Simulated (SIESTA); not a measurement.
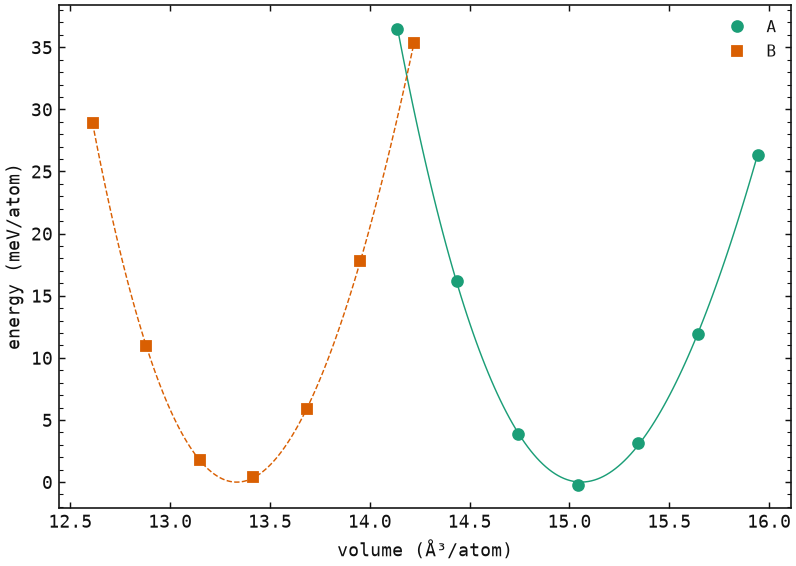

The figure compares two calculations of the energy against volume, each curve from its own zero. The first is for Si₂Mo, space group I4/mmm (No. 139).

The cell holds 3 atoms.

How it was computed, with SIESTA 5.4.2: DFT in numerical atomic orbitals with pseudopotentials, no spin polarisation; energies at scaled volumes of the given cell, shape and fractions fixed, counted from the fit's minimum, third-order Birch-Murnaghan fit. Level: PBEsol.

k mesh 12×12×12; occupations Fermi–Dirac; smearing width 0.05 eV; potentials PseudoDojo 0.4 standard, converted to PSML, two zetas on semicore shells; program settings basis DZP, mesh cutoff 800 Ry.

In the second, Si is replaced by Ge on all its sites, which gives Ge₂Mo in the same structure. The second calculation uses k mesh 11×11×11.

Which of A and B is the second calculation, and what did the change do?

Answer. A. The equilibrium volume rises from 13.33 to 15.06 Å³/atom (+13 %) and the bulk modulus falls from 215 to 183 GPa (−15 %).

For both, limits of the calculation: mulliken charges of long orbitals; the atomic fractions, and in a volume scan the shape, are frozen while scaling, which makes layered, chain and framework solids too stiff.

V0 and the bulk modulus come from third-order Birch–Murnaghan fits.

Run times: of two timed runs behind this (PBEsol equation of state; inputs of 3 atoms), the shorter took 23 min of wall time and the longer 24 min, on one thread of Arm Neoverse V2. The hosts were shared, so the times are rough.
